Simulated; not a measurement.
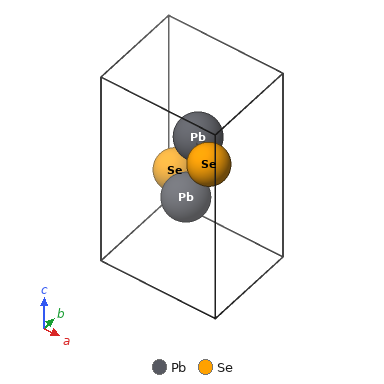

System: PbSe, space group Cmcm (No. 63). The picture shows the cell.

The given structure:
```xyz
4
Lattice="2.1549 -6.1339 0.0000 2.1549 6.1339 0.0000 0.0000 0.0000 4.4505" Properties=species:S:1:pos:R:3 pbc="T T T"
Pb    2.1549   -1.6164    3.3379
Pb    2.1549    1.6164    1.1126
Se    2.1549   -4.4323    3.3379
Se    2.1549    4.4323    1.1126
```

Computed with an electronic-structure code: all atoms of one element of a crystal moved along a line, all else fixed, by plane-wave density functional theory with PAW datasets, free energies less that of the undisturbed cell, pressure positive in compression; scalar-relativistic. Level: PBE with D3(BJ), no spin polarisation.

- wave cutoff: 420 eV
- k mesh: 8×8×6
- occupations: Gaussian
- smearing width: 0.05 eV
- k shift: (0, 0, 0) (mesh steps)
- start: as given
- moved element: Pb
- direction: (0, 0, 1) (Cartesian unit vector)

The points at displacement −0.225, −0.075, 0.15 and 0.3 follow from computed ones by symmetry.

Predict the energy change, force along the direction (sum over moved atoms) and pressure against displacement. The displacement takes the values −0.3000, −0.2250, −0.1500, −0.0750, 0.0000, 0.0375, 0.0750, 0.1125, 0.1500, 0.1875, 0.2250, 0.2625, 0.3000 Å.

The energy change is 0.0524 eV/cell at displacement −0.3000 Å and 0.0524 eV/cell at 0.3000 Å; the lowest computed point is at displacement 0.0000 Å (0.0000 eV/cell). The force along the direction (sum over moved atoms) falls from 0.57 eV/Å at displacement −0.3000 Å to −0.57 eV/Å at 0.3000 Å, and changes sign near 0.000 Å. The pressure goes from 0.225 GPa at displacement −0.3000 Å to 0.225 GPa at 0.3000 Å, not monotonically, with a low of −0.942 GPa at 0.0000 Å, and changes sign near −0.267 Å and 0.270 Å. The harmonic force constant k (E = k x²/2 near the start) is 0.367 eV/Å².

```csv
displacement (Å),energy change (eV/cell),force along the direction (sum over moved atoms) (eV/Å),pressure (GPa)
-0.3000,0.0524,0.57,0.225
-0.2250,0.0212,0.29,-0.290
-0.1500,0.0066,0.12,-0.654
-0.0750,0.0012,0.04,-0.870
0.0000,0.0000,0.00,-0.942
0.0375,0.0003,-0.01,-0.924
0.0750,0.0012,-0.04,-0.870
0.1125,0.0031,-0.07,-0.780
0.1500,0.0066,-0.12,-0.654
0.1875,0.0123,-0.19,-0.491
0.2250,0.0212,-0.29,-0.290
0.2625,0.0342,-0.41,-0.052
0.3000,0.0524,-0.57,0.225
```

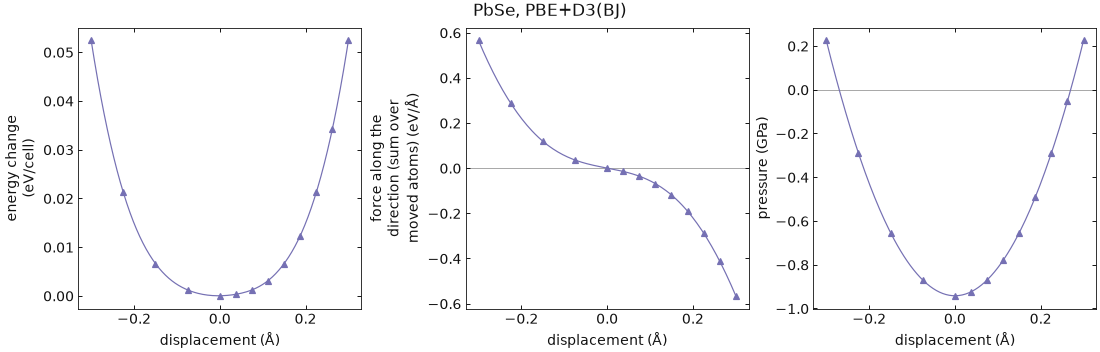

Keep in mind: reference crystal is not relaxed.

Time and hardware: 9 of the runs behind this (PBE+D3(BJ) single point; inputs of 4 atoms) took 5.3 to 9.2 s of wall time each (median 9 s), on one thread (processor not recorded). The program was a development build.
